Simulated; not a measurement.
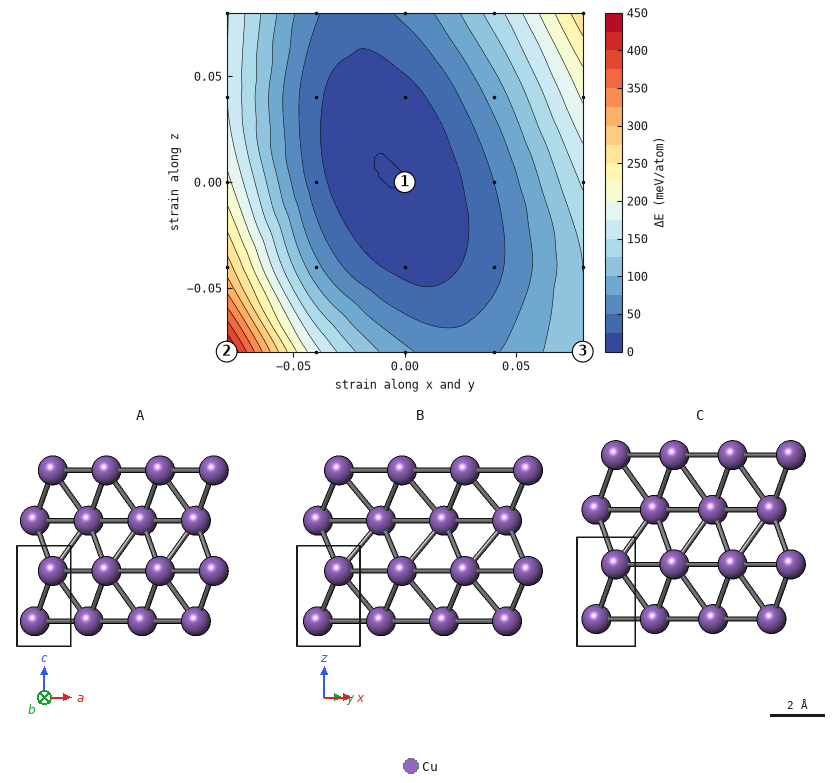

A scan of crystalline Cu (P6_3/mmc): the cell is strained equally along x and y and separately along z, with the atoms kept at their fractional coordinates. x, y and z are the Cartesian axes of the input. The map is interpolated between the computed points (dots). The frames are shuffled; each belongs to one numbered point. The picture is a ball-and-stick view of the cell of the calculation, repeated 4 × 2 × 2 with one cell outlined, seen along the b axis.

The calculation used DFT PBEsol, scalar-relativistic, plane waves, PAW. (plane-wave cutoff 420 eV; k-point mesh 24 × 24 × 12; occupations gaussian; smearing width 0.15 eV; no spin polarisation). Energies (free energies at the smearing named) are counted from the cell as listed in its source, which wasn't relaxed.

Q: Which frame belongs to which numbered point?

A: Point 1 is frame C, at (0.000, 0.000) and 0 meV/atom; 2 is frame A, at (−0.080, −0.080) and 434 meV/atom; 3 is frame B, at (0.080, −0.080) and 125 meV/atom. In pairs of (strain along x and y; strain along z): the lowest computed point lies at (0.000, 0.000) (0 meV/atom), the highest at (−0.080, −0.080) (434 meV/atom). The valley is tilted: raising the in-plane strain is made harder by raising the strain along z. Over the ranges scanned the energy rises more along the first axis, the in-plane strain. The pressure runs from −21.9 GPa at (0.080, 0.080) to 72.9 GPa at (−0.080, −0.080).

Timing: 24 of the runs behind this (PBEsol single point; inputs of 2 atoms) needed 14 to 27 s of wall time each (median 17 s), on one thread of Arm Neoverse N1. Launch command: `dft run input.yaml --threads 1 --pin off --max-ram 2560MiB --backend cpu --events-out ev --progress --plain --runs-dir out`. The hosts were shared, so the times are rough. The program was a development build.
